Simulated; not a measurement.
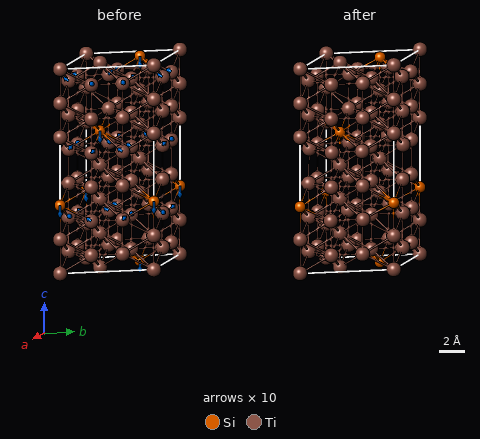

The structure of a defect cell of composition Ti16Si before (left) and after (right) a relaxation, at one scale. The blue arrows give the displacements, 10 times their true length.

A ball-and-stick model of the conventional cell (3 times the calculation's cell), seen slightly off an axis. Lengths and directions refer to the drawn axes.

Case: Si on a Ti site beside a Ti vacancy, charge +0, atoms relaxed.

The calculation used DFT PBE, scalar-relativistic, plane waves, PAW.

Input
```yaml
crystal:
  lattice:
    - [2.2897681504, -3.9659947741, 5.6643452958]
    - [2.2897681504, 3.9659947741, 5.6643452958]
    - [-4.5795363009, 0.0, 5.6643452958]
  atoms:
    - { symbol: Si, position: [0.3333333333, 0.3333333333, 0.3333333333] }
    - { symbol: Ti, position: [0.6666666667, 0.6666666667, 0.6666666667] }
    - { symbol: Ti, position: [0.8333333333, 0.8333333333, 0.8333333333] }
    - { symbol: Ti, position: [1.0, 0.0, 0.0] }
    - { symbol: Ti, position: [0.1666666667, 0.1666666667, 0.1666666667] }
    - { symbol: Ti, position: [0.75, 0.4166666667, 0.0833333333] }
    - { symbol: Ti, position: [0.9166666667, 0.5833333333, 0.25] }
    - { symbol: Ti, position: [0.0833333333, 0.75, 0.4166666667] }
    - { symbol: Ti, position: [0.25, 0.9166666667, 0.5833333333] }
    - { symbol: Ti, position: [0.4166666667, 0.0833333333, 0.75] }
    - { symbol: Ti, position: [0.5833333333, 0.25, 0.9166666667] }
    - { symbol: Ti, position: [0.0833333333, 0.4166666667, 0.75] }
    - { symbol: Ti, position: [0.25, 0.5833333333, 0.9166666667] }
    - { symbol: Ti, position: [0.4166666667, 0.75, 0.0833333333] }
    - { symbol: Ti, position: [0.5833333333, 0.9166666667, 0.25] }
    - { symbol: Ti, position: [0.75, 0.0833333333, 0.4166666667] }
    - { symbol: Ti, position: [0.9166666667, 0.25, 0.5833333333] }
basis:
  ecutwfc: 420
  xc_grid: 2
kpoints:
  mp_grid: { grid: [4, 4, 4], shift: [0.5, 0.5, 0.5] }
hamiltonian:
  xc: pbe
scf:
  occupations: { method: gaussian, width: 0.1 }
output:
  forces: true
  stress: false
  eigenvalues: true
  write_density: true
  write_potential: true
  elf: true
  volumetric_format: npy
relax:
  adjacent_minimum: "off"
  f_tol: 0.02
  max_steps: 60
```

Run as
```bash
dft run input.yaml --threads 4 --pin off --max-ram 10240MiB --backend cpu --events-out ev --progress --plain --runs-dir out
```

Question: What changed between the two?

Answer: The energy falls by 0.116 eV per cell of the calculation in 4 geometry steps. Largest force component: 0.42 eV/Å at the start, 0.0048 eV/Å at the end. The largest move is that of Si1, 0.12 Å along −c. By element the largest moves are Si 0.12 Å, Ti 0.06 Å. The cell stays as it was. Near-neighbour distances that change, for instance: Si1–Ti11 2.999 → 2.895 Å, Si1–Ti5 2.832 → 2.729 Å, Ti11–Ti15 2.644 → 2.555 Å, Ti11–Ti17 2.644 → 2.730 Å.

Limits of the set-up: the periodic images lie only 7.3 Å apart, so the values are limited by the cell's size.

The PBE relaxation behind this (17 atoms in its input) needed 19 s (wall time) on 4 threads of AMD EPYC 9R45 (Zen 5), with a peak memory of 1.1 GiB. The host was shared, and the program was a development build.
